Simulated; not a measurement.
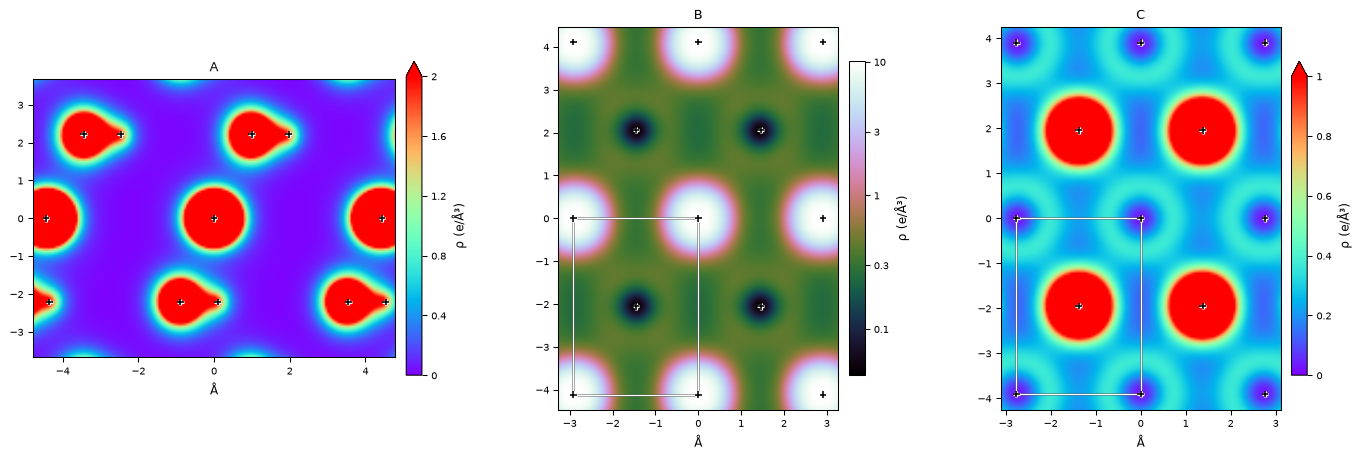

The valence charge density (pseudo) of 3 systems, each on a plane through atoms (crosses mark nuclei in the plane).

Level of theory: Kohn-Sham DFT of a periodic cell, PBEsol, built-in PAW.

System 1: SiO, the (110) plane of the conventional cell. Space group Pm-3m; a generated structure, not necessarily the stable one.

System 2: SiRu, the (011) plane of the conventional cell. Space group Pm-3m; a cell that goes back to a database of computed crystals (as listed there, or changed since), not necessarily the ambient phase.

```
CELL_PARAMETERS angstrom
2.91098 0.00000 0.00000
0.00000 2.91098 0.00000
0.00000 0.00000 2.91098
ATOMIC_POSITIONS crystal
Ru 0.00000 0.00000 0.00000
Si 0.50000 0.50000 0.50000
```

System 3: CdH$_{2}$O$_{2}$, the (110) plane of the conventional cell. Space group P3m1; a cell that goes back to a database of computed crystals (as listed there, or changed since), not necessarily the ambient phase; not relaxed (largest force 0.4 eV/Å); computed pressure about −4 GPa in this cell.

Q: Match each panel to its system.

A: Panel A is system 3, CdH$_{2}$O$_{2}$: the plane holds Cd, O and H. O–H (0.98 Å): ρ is about 3.7 e/Å³ halfway. Panel B is system 2, SiRu: the plane holds Ru and Si. Si–Ru (2.52 Å): ρ is about 0.45 e/Å³ halfway. Panel C is system 1, SiO: the plane holds Si and O. Si–O (2.39 Å): ρ at the midpoint is about 0.3 e/Å³.

Wall time of the runs: PBEsol cell relaxation (2 runs, 2 atoms), 1.3 to 2.7 s each; PBEsol band structure (5 atoms), 9.5 s. They ran on 2 threads of AMD EPYC 9R45 (Zen 5) or Intel Xeon Platinum 8259CL (Skylake/Cascade Lake). Launch command: `dft run input.yaml --threads 2 --pin off --max-ram 5632MiB --backend cpu --events-out ev --progress --plain --runs-dir out`. This isn't a like-for-like benchmark. The hosts were shared, and the program was a development build.
